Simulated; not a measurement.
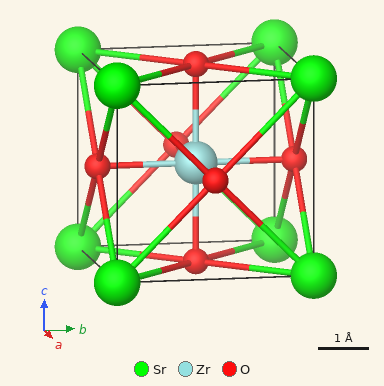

The figure gives a ball-and-stick picture of the atoms, viewed slightly off an axis. Thin lines show the conventional unit cell, with boundary atoms drawn in all their periodic places. Cell: a = 4.07 Å, b = 4.07 Å, c = 4.07 Å, α = 90.00°, β = 90.00°, γ = 90.00°.

The geometry is that of a structure as deposited in the Crystallography Open Database, scaled to 98.5 % of the listed volume, without relaxation. It went into a calculation with the program.

Describe the crystal.

Answer. Formula: SrZrO₃. It is primitive cubic, space group Pm-3m (No. 221). Prototype: cubic perovskite. Atoms per cell: 5 (1 Sr, 1 Zr, 3 O). Sr bonds to twelve O in a cuboctahedral arrangement at about 2.9 Å. Each Zr has six O in an octahedral arrangement at about 2.0 Å. O sits among four Sr and two Zr in a distorted octahedral arrangement (about 2.9 Å to Sr, 2.0 Å to Zr). The bonds build a three-dimensional framework.

Calculation details: DFT, PAW plane waves, PBE; an energy cutoff of 420 eV, a 6×6×6 sampling of the Brillouin zone, Fermi-Dirac smearing of 0.088 eV, no spin polarisation.

What does the calculation say: metal or gapped?

Answer. An insulator at this level, with a gap of 3.49 eV on the k-mesh.

How charged are the atoms, by the Bader scheme?

Answer. Sr +1.59 e; Zr +2.56 e; O -1.38 e.

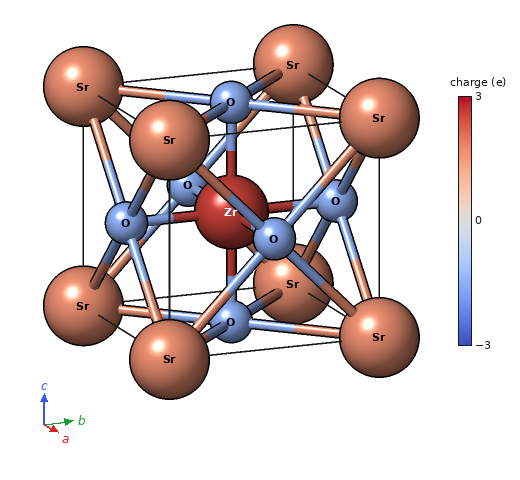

The atoms coloured by those charges. The run's cell of 5 atoms is drawn.

Are forces and stress small enough to call this relaxed?

Answer. No. All forces vanish to within 0.01 eV/Å. The pressure is 13.6 GPa, so the cell would expand.

The run behind this (5 atoms in its input) needed 36 s (wall time) on one thread (processor not recorded). The program was a development build.
